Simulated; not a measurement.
Given this structure:

```
Ta
1.0
     4.22255    0.00000    0.00000
     0.00000    4.22255    0.00000
     0.00000    0.00000    4.22255
Ta
4
Cartesian
  0.0000 0.0000 0.0000
  0.0000 2.1113 2.1113
  2.1113 0.0000 2.1113
  2.1113 2.1113 0.0000
```

Q: What does this file describe?

A: The element is tantalum. Symmetry: Fm-3m (No. 225), face-centred cubic lattice. Its structure type: face-centred cubic (Cu type). The cell holds four atoms. Each Ta has twelve Ta in a cuboctahedral arrangement at 2.99 Å. The bonds build a three-dimensional framework.

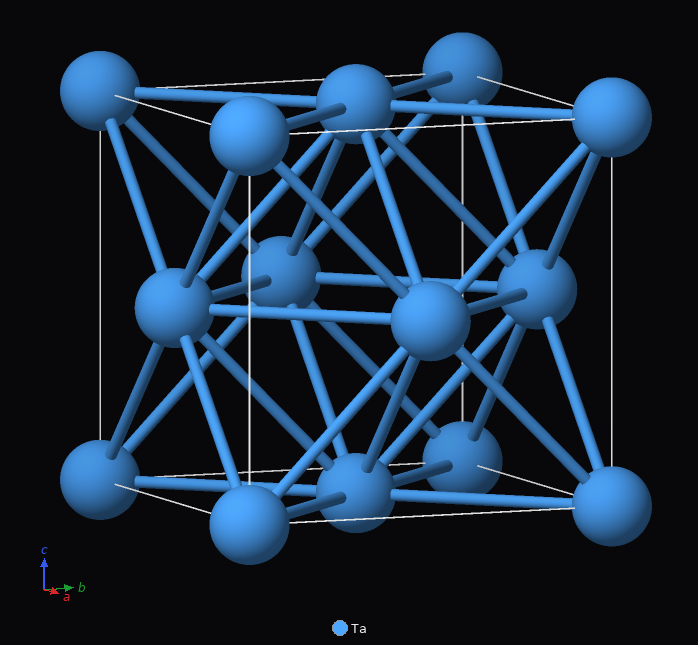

Drawn in the ball-and-stick manner and seen slightly off an axis. The outline marks the conventional unit cell.

The structure was taken from a structure as deposited in the Crystallography Open Database. Earlier steps of the study may have refined or changed the cell and positions. An electronic-structure calculation with the program was run on it.

Time and hardware: the PBE single point behind this (8 atoms in its input) needed 4.2 s on 2 threads of Arm Neoverse V2, with a peak memory of 0.46 GiB. The host was shared, so the time is rough. The program was a development build.
